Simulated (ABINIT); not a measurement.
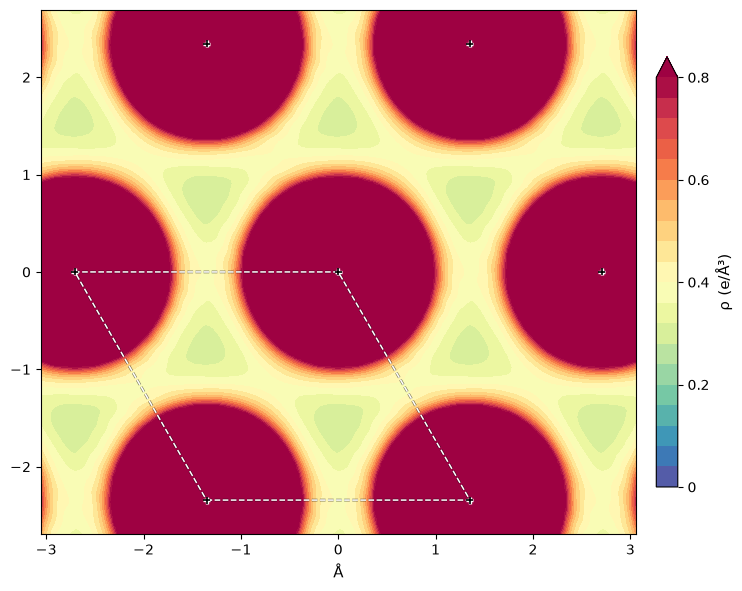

The valence pseudo-density on a plane through atoms (crosses mark nuclei in the plane).

Method: ABINIT, Kohn-Sham DFT of a periodic cell, PBE, JTH PAW PBE v2.0.

Candidates:
A. Ru, a = 2.71 Å, b = 2.71 Å, c = 4.28 Å, α = 90.00°, β = 90.00°, γ = 120.00°. Space group P6₃/mmc; computed pressure about 4 GPa in this cell.
B. Al, a = 4.05 Å, b = 4.05 Å, c = 4.05 Å, α = 90.00°, β = 90.00°, γ = 90.00°. Space group Fm-3m.
C. MgO2, a = 4.83 Å, b = 4.83 Å, c = 4.83 Å, α = 90.00°, β = 90.00°, γ = 90.00°. Space group Pa-3; a structure from a database of computed crystals, not necessarily the ambient phase; computed pressure about 5 GPa in this cell.

Which system is this?

Answer. Candidate A: Ru on the (001) plane of the conventional cell, which holds Ru. Ru–Ru (2.71 Å): the density is about 0.39 e/Å³ at the midpoint.

Timing: 3 timed runs behind this (PBE single point) took 3 s to 2 min of wall time each, on one thread of Arm Neoverse V1 or Intel Xeon Platinum 8581C (Emerald Rapids). Launch command: `abinit run.abi > log 2>&1`. The hosts were shared with other jobs, which can slow a run.
